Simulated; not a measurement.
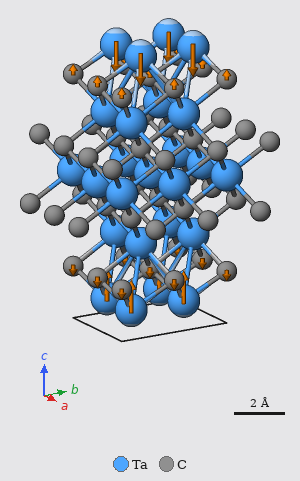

A relaxation of a slab of composition Ta5C4 (cut from the Fm-3m phase). The starting structure is drawn faded, the final one solid; orange arrows show the displacements, magnified 10 times.

A ball-and-stick model of the 2 × 2 repeat of the cell, outlined in the plane, without the vacuum, seen slightly off an axis.

Case: (1 1 1) slab, atoms relaxed. The slab is the (1 1 1) face of TaC.

All numbers below come from DFT r2SCAN, scalar-relativistic, plane waves, PAW. (plane-wave cutoff 500 eV; k-point mesh 12 × 12 × 1; occupations gaussian; smearing width 0.1 eV; no spin polarisation; dipole correction; atoms relaxed in a fixed cell; force threshold 0.02 eV/Å; at most 60 steps)

Q: Atoms of which element are displaced furthest, and by how much?

A: Tantalum: up to 0.14 Å, against 0.05 Å for carbon.

Q: Describe the change and its energy.

A: After 5 accepted moves (6 points after the start) the energy has fallen by 0.370 eV per cell of the calculation. The largest force component goes from 1.9 to 0.0011 eV/Å. 1 step only repeated the SCF at the same geometry. The largest moves relative to the structure's centre, 0.14 Å, are those of Ta atoms. By element the largest moves are Ta 0.14 Å, C 0.05 Å. The cell stays as it was. Some distances before and after: Ta–Ta 3.155 → 3.035 Å, C–Ta 2.231 → 2.131 Å, C–Ta 2.231 → 2.246 Å, Ta–Ta 3.155 → 3.165 Å. Among the angles between lasting bonds that change: Ta–Ta–C 90.0° → 95.6°, Ta–C–Ta 90.0° → 95.5°, C–Ta–C 90.0° → 95.5°.

Time and hardware: the r2SCAN relaxation behind this (9 atoms in its input) needed 4.9 min of wall time on one thread (processor not recorded). The program was a development build.
